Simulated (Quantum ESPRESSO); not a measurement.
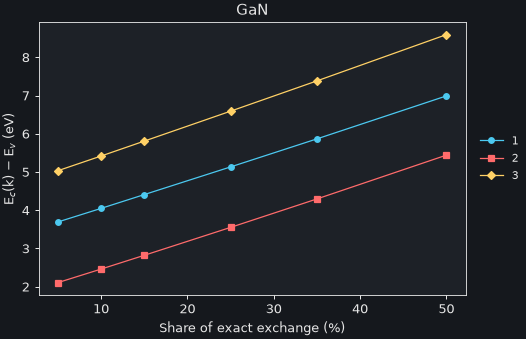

Lowest conduction level at each named k point, counted from the valence-band top at Γ. The curves are numbered.

System: zincblende GaN, space group F-43m, 2 atoms in the primitive cell; cubic a = 4.507 Å. The share of exact exchange is varied in an unscreened hybrid of PBE base. Quantum ESPRESSO 7.5; SG15 PBE 1.2, no spin polarisation, no spin-orbit coupling, 4×4×4 k mesh, 1197 eV cutoff.

**Which curve belongs to which k point: L, X and Γ?**

1 is X; 2 is Γ; 3 is L. Γ rises by 3.33 eV, X rises by 3.30 eV and L rises by 3.55 eV.

**Which of these conduction levels is lowest, and does that change?**

The lowest is the one at Γ, over the whole range, so among these points the gap stays direct.

The k mesh is coarse, so the values aren't converged, least of all with exact exchange. The potentials were made for another functional. The usual form of GaN is wurtzite.

Time and hardware: 5 timed runs behind this (inputs of 2 atoms) took 53 s to 1.7 min of wall time each (median 66 s), on 2 MPI ranks of Arm Neoverse V2. Launch command of the longest: `OMP_NUM_THREADS=1 mpirun -n 2 pw.x -nk 2 -in pw.in > pw.out`. The hosts were shared, so the times are rough.
